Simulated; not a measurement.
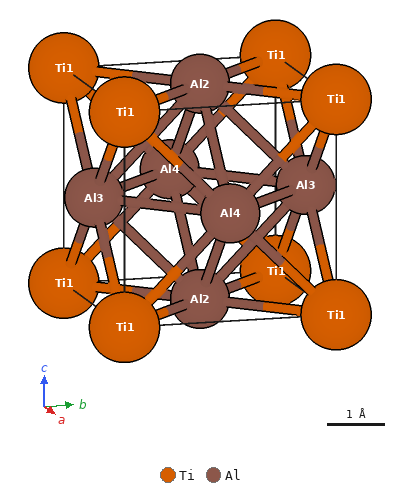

Figure 1. The input geometry of the first run (ball-and-stick view of the cell of the calculation, seen slightly off an axis; atoms are numbered from 1 in the order of the input). Near neighbours in the crystal (not all of them lie inside the picture): Ti has 12 Al at 2.76 Å; Al has 8 Al at 2.76 Å and 4 Ti at 2.76 Å.

# What a change does: single-point calculation on TiAl3

System: TiAl3 (Pm-3m, 4 atoms in the cell).
Method of the first run: DFT PBE, scalar-relativistic, plane waves, PAW, no spin polarisation.

The structure derives from a Materials Project entry. Text and figures count atoms from 1; the logs count them from 0 in places.

### The input, the first run
```yaml
crystal:
  lattice:
    - [3.9010038733, 0.0, 0.0]
    - [0.0, 3.9010038733, 0.0]
    - [0.0, 0.0, 3.9010038733]
  atoms:
    - { symbol: Ti, position: [0.0, 0.0, 0.0] }
    - { symbol: Al, position: [0.5, 0.5, 0.0] }
    - { symbol: Al, position: [0.5, 0.0, 0.5] }
    - { symbol: Al, position: [0.0, 0.5, 0.5] }
basis:
  ecutwfc: 420
kpoints:
  mp_grid: { grid: [10, 10, 10] }
hamiltonian:
  xc: pbe
scf:
  occupations: { method: gaussian, width: 0.1 }
output:
  forces: true
  stress: true
  eigenvalues: true
```

Launched with:
```bash
dft run input.yaml --threads 1 --pin off --max-ram 1331MiB --backend cpu --events-out ev --progress --plain --runs-dir out
```

Hardware: 1 thread of an x86-64 CPU, shared host.

### Output, shortened to warnings, some set-up lines, iterations and results (the first run)
```
Basis set: ecut = 420 eV, 1189 PW (Γ), exchange–correlation on 54×54×54 points (8 copies of the dense FFT grid, shifted against one another)
Symmetry: 48 space group operations
k-points: 56 of 1000
Initial density: superposition of atomic densities (neutral atoms: chi_scale 0, normalization atom), corrected by the library's trained network
[...]
SCF iter   1: F=—  HF=-4113.578523 eV  |F-HF|=—  |Δ(HF+E_count)|=         —  Δρ=2.55e-3  dr2=7.86e-3  ethr=1.77e-3  ⟨swp⟩=5.4  Hψ=4793  notcnv=0
SCF iter   2: F=—  HF=-4113.577551 eV  |F-HF|=—  |Δ(HF+E_count)|=   9.72e-4  Δρ=1.31e-3  dr2=2.03e-3  ethr=3.74e-5  ⟨swp⟩=1.0  Hψ=1288  notcnv=0
SCF iter   3: F=—  HF=-4113.577228 eV  |F-HF|=—  |Δ(HF+E_count)|=   3.22e-4  Δρ=2.03e-4  dr2=5.02e-5  ethr=9.66e-6  ⟨swp⟩=2.4  Hψ=1101  notcnv=0
SCF iter   4: F=—  HF=-4113.577199 eV  |F-HF|=—  |Δ(HF+E_count)|=   2.94e-5  Δρ=5.32e-5  dr2=1.94e-6  ethr=2.39e-7  ⟨swp⟩=2.1  Hψ=1156  notcnv=0
SCF iter   5: F=-4113.577199 eV  HF=-4113.577199 eV  |F-HF|=8.97e-9  |Δ(HF+E_count)|=   2.84e-7  Δρ=8.14e-6  dr2=3.67e-8  ethr=9.24e-9  ⟨swp⟩=2.4  Hψ=1143  notcnv=0
SCF iter   6: F=-4113.577199 eV  HF=-4113.577199 eV  |F-HF|=5.67e-10  |Δ(HF+E_count)|=   1.72e-9  Δρ=1.38e-6  dr2=1.26e-9  ethr=1.75e-10  ⟨swp⟩=2.4  Hψ=2688  notcnv=0
SCF 1 converged in 6 iterations: F = -4113.577199 eV  dr2 = 1.26e-9
SCF converged after 6 iterations
Free energy (F): -4113.577199 eV
Harris-Foulkes:  -4113.577199 eV  (|F-HF|=5.67e-10)
Internal energy: -4113.567055 eV  (E = F + TS)
E sigma→0 (E₀):  -4113.572127 eV
Entropy (-TS):   -0.010143 eV (-2.536 meV/atom)
Fermi energy:    11.035600 eV
--- Per-component energies (eV) ---
  E_band       = -135.784321
  E_kinetic    = 349.065536
  E_local      = -1164.442073  (includes V_loc(G=0)·N_el)
  E_nonlocal   = 41.201952
  E_hartree    = 517.911297
  E_xc         = -219.927572
  E_vxc        = -213.129765  (∫ρ·V_xc dr)
  E_paw        = -2451.633169  (= ΣΔE_a)
  E_vpaw       = -184.301827  (= ΣTr[D̂ρ^β])
  E_aug_tail   = 0.000126  (compensation charges beyond the density's cutoff)
  E_ewald      = -1185.743153
  E_smearing   = -0.010143  (= −TS)
  E_closure    = 0.000000  (closes the sum)
  Σ components = -4113.577199   (vs F -4113.577199, Δ=0.00e0)
--- Forces (eV/Å), atoms counted from 1 ---
  atom   1  Ti     0.00000000     0.00000000    -0.00000000
  atom   2  Al    -0.00000000    -0.00000000     0.00000000
  atom   3  Al    -0.00000000    -0.00000000     0.00000000
  atom   4  Al     0.00000000    -0.00000000     0.00000000
  max |Σ_I F_I| component: 4.77e-31 eV/Å
--- Stress (GPa, compression-positive) ---
        7.178026       0.000000       0.000000
        0.000000       7.178026      -0.000000
        0.000000      -0.000000       7.178026
  P = ⅓ Tr σ = 7.1780 GPa (71.780 kbar)
```

The input of the second run differs as follows (lines with − go, lines with + come):
```diff
-    - [3.9010038733, 0.0, 0.0]
-    - [0.0, 3.9010038733, 0.0]
-    - [0.0, 0.0, 3.9010038733]
+    - [3.9807502057, 0.0, 0.0]
+    - [0.0, 3.9807502057, 0.0]
+    - [0.0, 0.0, 3.9807502057]
-  xc: pbe
+  xc: lda
+  populations: true
```

Predict how the results change.

The total energies belong to different methods, so their difference says nothing on which is more stable or more accurate. The pressure goes from 7.18 to −5.60 GPa. The volume per atom goes from 14.84 to 15.77 Å³. The functional changes from PBE to LDA. The number of SCF iterations is the same. The plane waves at Γ go from 1189 to 1237.

### Output, shortened to warnings, some set-up lines, iterations and results (the second run)
```
Basis set: ecut = 420 eV, 1237 PW (Γ)
Symmetry: 48 space group operations
k-points: 56 of 1000
Initial density: superposition of atomic densities (neutral atoms: chi_scale 0, normalization atom), corrected by the library's trained network
[...]
SCF iter   1: F=—  HF=-3990.461355 eV  |F-HF|=—  |Δ(HF+E_count)|=         —  Δρ=5.30e-3  dr2=3.39e-2  ethr=1.77e-3  ⟨swp⟩=5.4  Hψ=4791  notcnv=0
SCF iter   2: F=—  HF=-3990.457377 eV  |F-HF|=—  |Δ(HF+E_count)|=   3.98e-3  Δρ=3.02e-3  dr2=9.87e-3  ethr=1.61e-4  ⟨swp⟩=1.0  Hψ=1288  notcnv=0
SCF iter   3: F=—  HF=-3990.455557 eV  |F-HF|=—  |Δ(HF+E_count)|=   1.82e-3  Δρ=3.43e-4  dr2=9.28e-5  ethr=4.70e-5  ⟨swp⟩=2.1  Hψ=991  notcnv=0
SCF iter   4: F=—  HF=-3990.455529 eV  |F-HF|=—  |Δ(HF+E_count)|=   2.80e-5  Δρ=8.17e-5  dr2=4.92e-6  ethr=4.42e-7  ⟨swp⟩=2.2  Hψ=1140  notcnv=0
SCF iter   5: F=—  HF=-3990.455527 eV  |F-HF|=—  |Δ(HF+E_count)|=   1.15e-6  Δρ=1.55e-5  dr2=1.26e-7  ethr=2.35e-8  ⟨swp⟩=2.4  Hψ=1156  notcnv=0
SCF iter   6: F=-3990.455527 eV  HF=-3990.455527 eV  |F-HF|=5.71e-10  |Δ(HF+E_count)|=   4.69e-8  Δρ=1.70e-6  dr2=1.81e-9  ethr=4.76e-10  ⟨swp⟩=4.7  Hψ=3163  notcnv=0
SCF 1 converged in 6 iterations: F = -3990.455527 eV  dr2 = 1.81e-9
SCF converged after 6 iterations
Free energy (F): -3990.455527 eV
Harris-Foulkes:  -3990.455527 eV  (|F-HF|=5.71e-10)
Internal energy: -3990.444308 eV  (E = F + TS)
E sigma→0 (E₀):  -3990.449918 eV
Entropy (-TS):   -0.011219 eV (-2.805 meV/atom)
Fermi energy:    10.023378 eV
--- Per-component energies (eV) ---
  E_band       = -152.899933
  E_kinetic    = 344.367188
  E_local      = -1200.021785  (includes V_loc(G=0)·N_el)
  E_nonlocal   = 46.196848
  E_hartree    = 526.439768
  E_xc         = -215.887364
  E_vxc        = -211.114679  (∫ρ·V_xc dr)
  E_paw        = -2330.042986  (= ΣΔE_a)
  E_vpaw       = -185.206826  (= ΣTr[D̂ρ^β])
  E_aug_tail   = 0.000094  (compensation charges beyond the density's cutoff)
  E_ewald      = -1161.989171
  E_core_change = 0.493100  (= ΣΔE_core)
  E_smearing   = -0.011219  (= −TS)
  E_closure    = 0.000000  (closes the sum)
  Σ components = -3990.455527   (vs F -3990.455527, Δ=0.00e0)
--- Forces (eV/Å), atoms counted from 1 ---
  atom   1  Ti     0.00000000     0.00000000     0.00000000
  atom   2  Al     0.00000000    -0.00000000     0.00000000
  atom   3  Al     0.00000000     0.00000000     0.00000000
  atom   4  Al    -0.00000000    -0.00000000     0.00000000
  max |Σ_I F_I| component: 2.11e-30 eV/Å
--- Stress (GPa, compression-positive) ---
       -5.599648      -0.000000       0.000000
       -0.000000      -5.599648       0.000000
       -0.000000      -0.000000      -5.599648
  P = ⅓ Tr σ = -5.5996 GPa (-55.996 kbar)
--- Löwdin populations: 4 sites ---
  site symbol       q [e]
     0     Ti     11.5631
     1     Al      3.0998
     2     Al      3.0998
     3     Al      3.0998
  spilling = 0.006546 (of n_electrons = 21.000000)
```

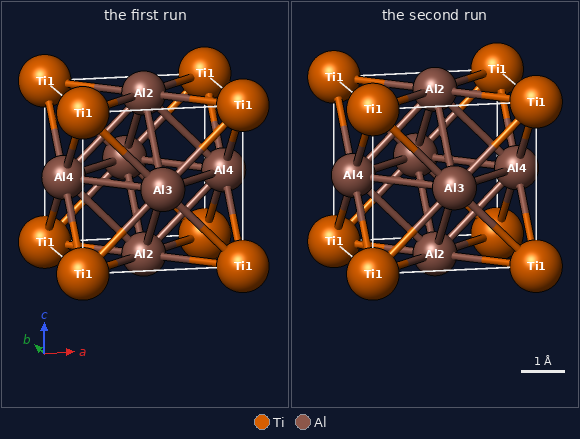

Figure 2. The two input geometries at one scale (ball-and-stick view of the cell of the calculation, seen slightly off an axis). No atom moves by more than 0.005 Å relative to the cell. The drawn cell changes as follows: a = b = c 3.901 → 3.981 Å (+2.0 %); the volume changes by +6.3 %. Among the contacts that change: Ti1–Al2 2.758 → 2.815 Å, Al2–Al3 2.758 → 2.815 Å.

### The two runs side by side

| quantity | the first run | the second run |
| --- | --- | --- |
| outcome | converged | converged |
| free energy per atom (eV) | −1028.3943 | −997.6139 |
| energy per atom, smearing taken to zero (eV) | −1028.3930 | −997.6125 |
| gap on the mesh (eV) | 0.00 | 0.00 |
| pressure (GPa) | 7.18 | −5.60 |
| volume per atom (Å³) | 14.84 | 15.77 |
| largest force (eV/Å) | 0.000 | 0.000 |
| SCF iterations | 6 | 6 |
| irreducible k-points | 56 | 56 |
| plane waves at Γ | 1189 | 1237 |
| wall time (shared host) | 1.2 s | 1.9 s |

For the first run: The cell is under a pressure of 7.2 GPa at this level, so it is not at its volume of zero pressure. For the second run: The cell is under a tension of 5.6 GPa at this level, so it is not at its volume of zero pressure.
